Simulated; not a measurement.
A series of calculations on VO₂

## 1. Relaxation

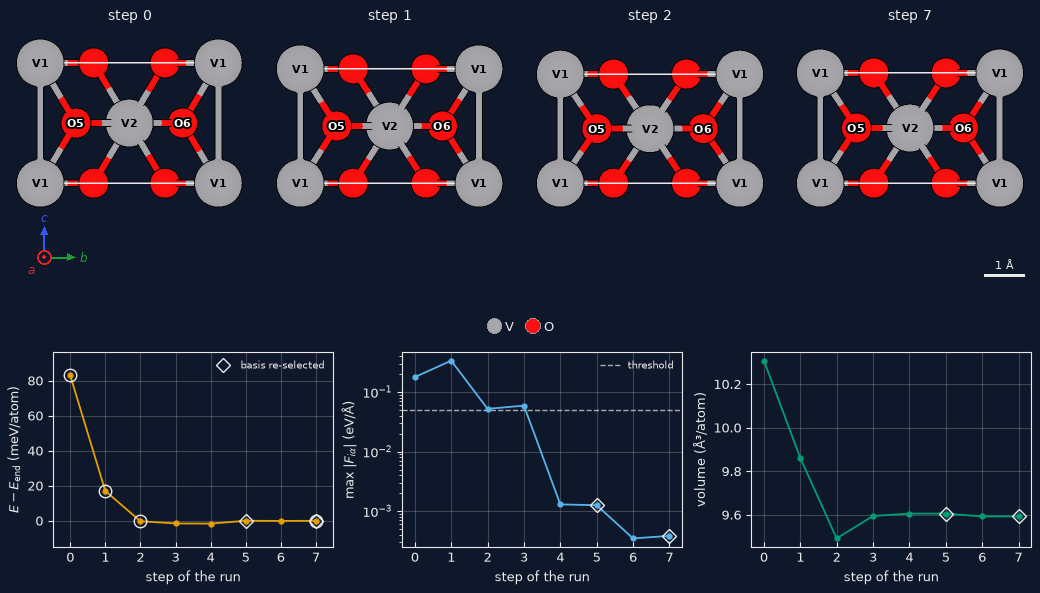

Frames of a relaxation of a crystal of VO₂ (set up in P4_2/mnm) (coarse preliminary run), marked on the history of the run. The picture is a ball-and-stick view of the cell of the calculation, seen along the a axis.

Computed with an electronic-structure code, DFT PBEsol, scalar-relativistic, plane waves, PAW. (plane-wave cutoff 420 eV; k-point mesh 4 × 4 × 6; occupations gaussian; smearing width 0.1 eV; collinear spin; cell and atoms relaxed; force threshold 0.05 eV/Å; at most 80 steps)

### What happens along the run?

After 5 accepted moves (7 points after the start) the energy has fallen by 83.0 meV per atom. The largest force component goes from 0.18 to 0.00038 eV/Å. The pressure goes from −16.41 to −0.02 GPa. At 2 points the geometry stayed and the basis and grid were re-selected for the new cell (energy shift of 1.6 meV per atom at most each time). The largest moves relative to the cell, 0.009 Å, are those of O atoms. V stays in place. Cell: a = b 4.507 → 4.541 Å (+0.7 %), c 3.044 → 2.791 Å (−8.3 %). Volume −6.9 %. Among the contacts that change: V–V 3.044 → 2.791 Å, O–V 1.987 → 1.904 Å, O–V 1.910 → 1.915 Å. Among the angles between lasting bonds that change: V–O–V 100.0° → 94.3°, V–O–V 130.0° → 132.9°. The space group stays P4_2/mnm (No. 136). The run took 65 s on 1 thread of AMD EPYC 7R43 64-Core Processor (Zen 3), on a shared host, peak memory 0.45 GiB. From step 0 to 1: O atoms move most (0.02 Å), volume −4.3 %, energy −66.0 meV per atom. From step 1 to 2: volume −3.7 %, energy −17.3 meV per atom. From step 2 to 7: volume +1.1 %, energy +0.3 meV per atom.

## 2. A change

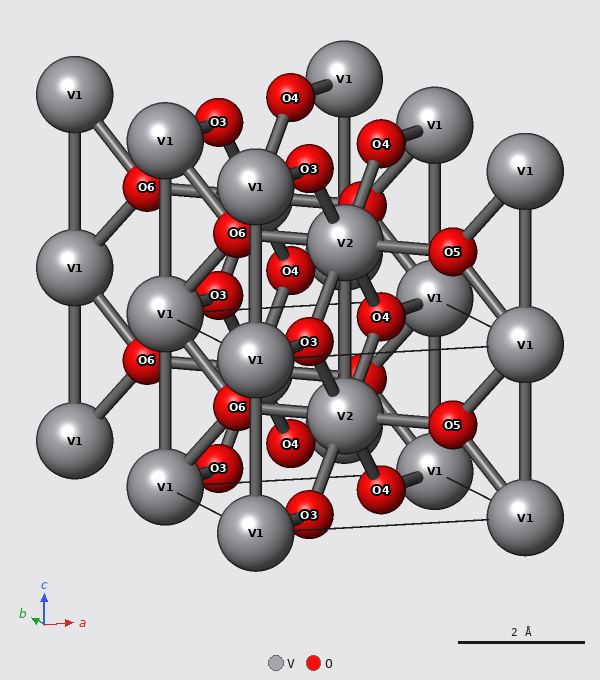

The starting point is solid VO2 (set up in P4_2/mnm). A ball-and-stick model of the cell of the calculation, repeated 1 × 2 × 2 with one cell outlined, seen slightly off an axis.

All numbers below come from an electronic-structure code, DFT PBEsol, scalar-relativistic, plane waves, PAW. Settings: plane-wave cutoff 420 eV; k-point mesh 8 × 8 × 12; occupations gaussian; smearing width 0.1 eV; collinear spin.

The variant: Biaxial strain in the a–b plane, −3.0 %, is applied. The c axis and the atoms are relaxed.

Input
```yaml
crystal:
  lattice:
    - [4.4000429712, 0.0, 0.0]
    - [0.0, 4.4000429712, 0.0]
    - [0.0, 0.0, 2.8523551322]
  atoms:
    - { symbol: V, position: [0.0, 0.0, 0.0], spin: -0.87 }
    - { symbol: V, position: [0.5, 0.5, 0.5], spin: -0.87 }
    - { symbol: O, position: [0.2991429533, 0.2991429533, 0.0] }
    - { symbol: O, position: [0.7008570467, 0.7008570467, 0.0] }
    - { symbol: O, position: [0.7991429533, 0.2008570467, 0.5] }
    - { symbol: O, position: [0.2008570467, 0.7991429533, 0.5] }
basis:
  ecutwfc: 420
kpoints:
  mp_grid: { grid: [8, 8, 12] }
hamiltonian:
  xc: pbesol
scf:
  occupations: { method: gaussian, width: 0.1 }
output:
  forces: true
  stress: true
  eigenvalues: true
  populations: true
magnetization:
  spin_polarized: true
relax:
  adjacent_minimum: "off"
  f_tol: 0.008
  max_steps: 40
  cell: { stress_tol: 0.015, fix: [a, b, gamma] }
```

Run as
```bash
dft run input.yaml --threads 1 --pin off --max-ram 2560MiB --backend cpu --events-out ev --progress --plain --runs-dir out
```

> Predict the response.

It costs 25.7 meV per atom. Pressure: 0.0 GPa before, 9.7 GPa after. The principal stresses (compression positive) are 0.0 GPa along c and 14.6 GPa across it. The absolute magnetisation per cell goes from 2.31 to 2.33 μB (net moment 1.98 and 2.00 μB). The drawn cell changes as follows: a = b 4.536 → 4.400 Å (−3.0 %), c 2.802 → 2.872 Å (+2.5 %); the volume changes by −3.6 %. The largest moves relative to the cell, 0.006 Å, are those of O3, O4, O5 and O6. O5 goes along [1 −1 0]. V stays in place. Some distances before and after: V–V 2.802 → 2.872 Å, O–V 1.917 → 1.865 Å. The space group stays P4_2/mnm (No. 136).

The changed structure in the same view:

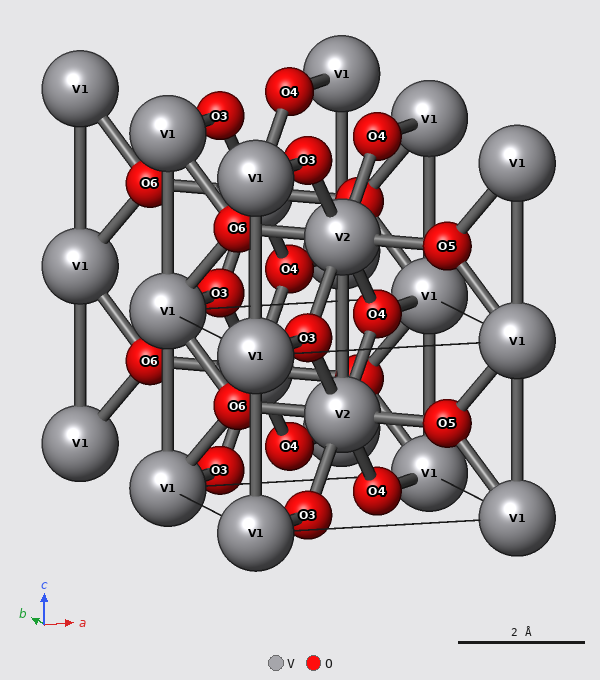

## 3. Series

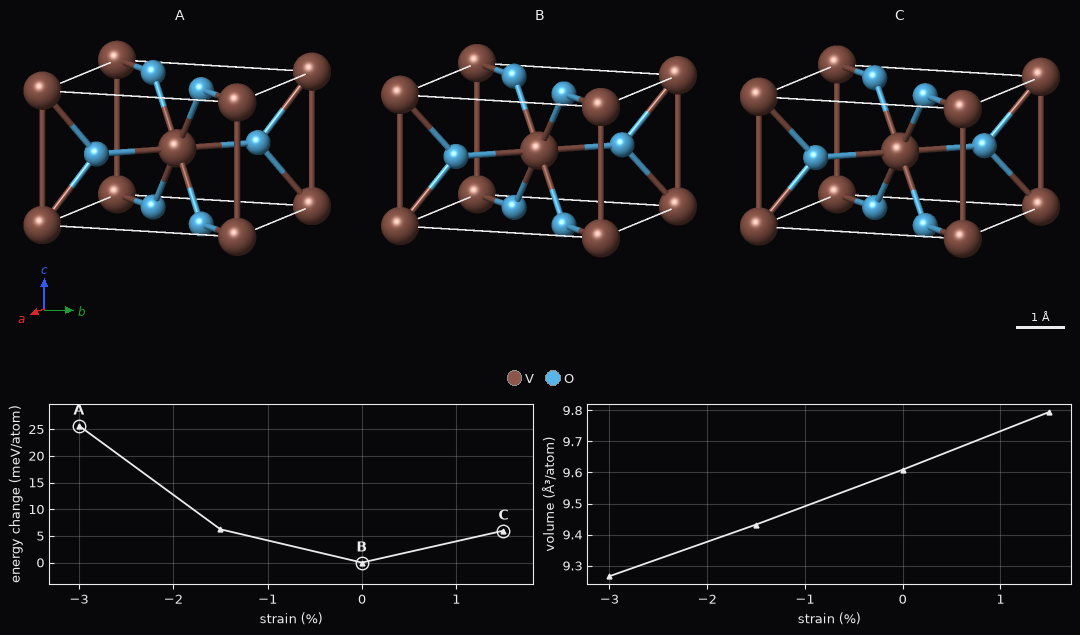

Members of a series of calculations on crystalline VO2 (set up in P4_2/mnm), marked on the first curve. Style: ball-and-stick. Shown: the cell of the calculation, slightly off an axis.

Method: DFT PBEsol, scalar-relativistic, plane waves, PAW. Set-up: plane-wave cutoff 420 eV; k-point mesh 8 × 8 × 12; occupations gaussian; smearing width 0.1 eV; collinear spin.

**Describe the series.**

Biaxial strain in the a–b plane, c and atoms relaxed. A (strain −3.0 %): energy change 25.7 meV/atom, volume 9.27 Å³ per atom. B (strain 0.0 %): energy change 0.0 meV/atom, volume 9.61 Å³ per atom. C (strain 1.5 %): energy change 6.0 meV/atom, volume 9.79 Å³ per atom. The rest compares A with C. The drawn cell changes as follows: a = b 4.400 → 4.604 Å (+4.6 %), c 2.872 → 2.772 Å (−3.5 %); the volume changes by +5.7 %. Among the bonded contacts that change: V–V 2.872 → 2.772 Å, O–V 1.865 → 1.948 Å, O–V 1.901 → 1.906 Å.
